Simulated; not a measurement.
**A Fermi-surface study of YPt₃ (Pm-3m)**

Input

```yaml
crystal:
  lattice:
    - [4.069, 0.0, 0.0]
    - [0.0, 4.069, 0.0]
    - [0.0, 0.0, 4.069]
  atoms:
    - { symbol: "Y", position: [0.0, 0.0, 0.0] }
    - { symbol: Pt, position: [0.0, 0.5, 0.5] }
    - { symbol: Pt, position: [0.5, 0.0, 0.5] }
    - { symbol: Pt, position: [0.5, 0.5, 0.0] }
basis:
  ecutwfc: 420
kpoints:
  mp_grid: { grid: [10, 10, 10] }
hamiltonian:
  xc: pbe
scf:
  occupations: { method: gaussian, width: 0.05 }
output:
  forces: true
  eigenvalues: true
  eigenstates:
    nscf_kmesh: { grid: [24, 24, 24] }
    top_band: c12
    de_dk: true
    localisation: true
  stress: true
checkpoint:
  write: ck
  compress: false
  write_wavefunctions: false
  write_every: 100000
magnetization:
  noncollinear: true
  spin_orbit: true
```

Run with:

```sh
dft run input.yaml --threads 1 --pin off --max-ram 3072MiB --backend cpu --events-out ev --progress --plain --runs-dir out
```

Theory: DFT PBE, spin-orbit coupling, plane waves, PAW; levels and slopes on a dense k mesh at the converged density. Non-magnetic. With an inversion centre and no moment every band is doubly degenerate; a pair is shown and named once. k mesh for the levels: 24×24×24. The geometry was not relaxed (residual pressure 7 GPa).

Part 1: The sheets

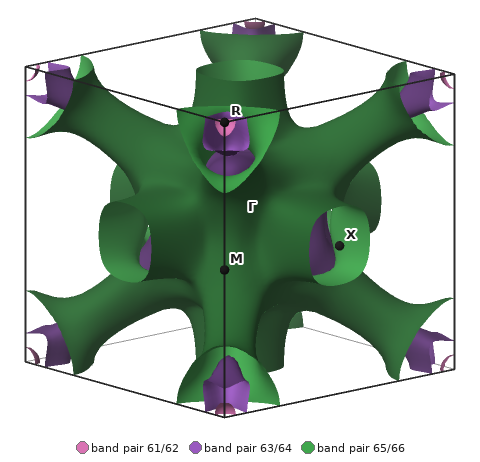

Computed Fermi surface of this crystal. Each colour is one band. The brighter face of a sheet looks towards empty states.

Question: What does each sheet look like, and where are the electron and hole pockets?

Answer: Three doubly degenerate bands cross the Fermi level; this is a three-dimensional metal. Band pair 59/60 ends within 1 meV of the level without crossing it.

Band pair 61/62: one hole pocket centred at Γ (0.55 % of the zone) and one hole pocket centred at R, no more than about three mesh steps wide (0.05 % of the zone).
Band pair 63/64: one hole pocket centred at Γ (12 % of the zone) and one hole pocket centred at R (1.5 % of the zone).
Band pair 65/66: a sheet that is open in all directions, neither an electron nor a hole pocket (the band is filled at M and empty at Γ, R and X).
A pocket cut by a face of the zone is counted once with the part on the opposite face.

Part 2: Cuts and bands

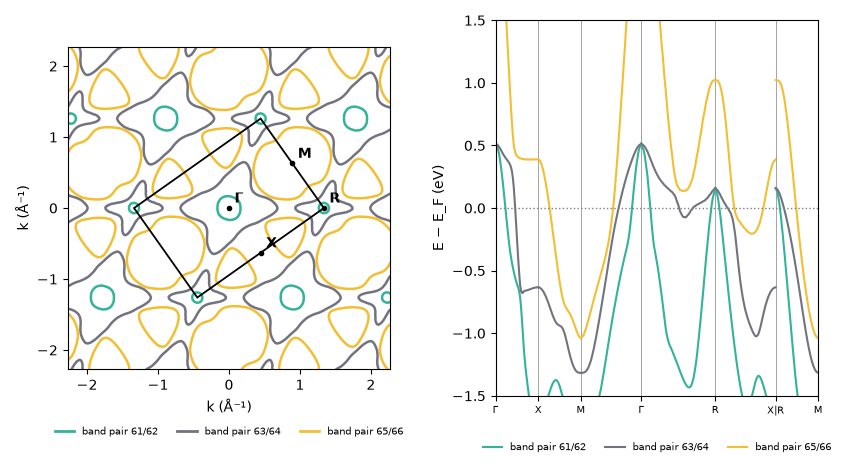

This crystal: cut through the Fermi surface in the plane through Γ, R and M, and the bands that cross the Fermi level.

Question: For each band, read its level at the labelled points (eV from the Fermi level).

Answer:
| band | Γ | R | M | X |
| --- | --- | --- | --- | --- |
| band pair 61/62 | +0.51 | +0.16 | below | below |
| band pair 63/64 | +0.51 | +0.16 | −1.32 | −0.63 |
| band pair 65/66 | above | +1.02 | −1.04 | +0.39 |

Negative values are filled states; "above" and "below" lie outside the plotted window.

Part 3: Weight on the atoms

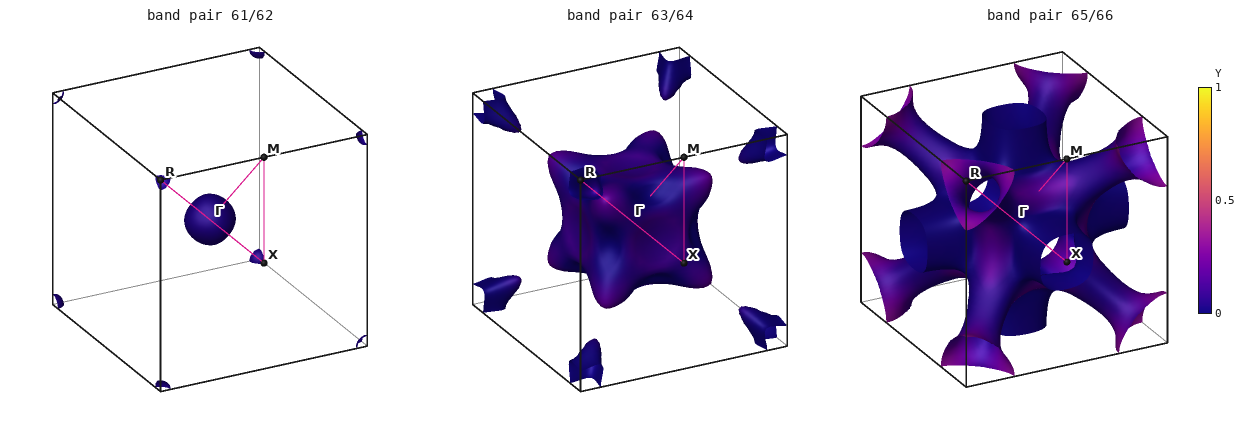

Fermi surface of this crystal, coloured by the weight of the states on Y (Voronoi cells).

Question: How much Y character do the sheets have, and what else?

Answer: Band pair 61/62: almost wholly on Pt; Y holds 4 %. Band pair 63/64: Pt (95 %); Y holds 5 %. Band pair 65/66: Pt (94 %); Y holds 6 %.

A band edge lies within 0.03 eV of the Fermi level, so pockets and density of states there aren't settled. Necks and pockets thinner than about two mesh steps aren't resolved, so separate pockets may in truth be joined.

The run (self-consistency and the dense mesh) took 12 min on 1 thread of Arm Neoverse V2, with other jobs on the host, peak memory 2 GiB.
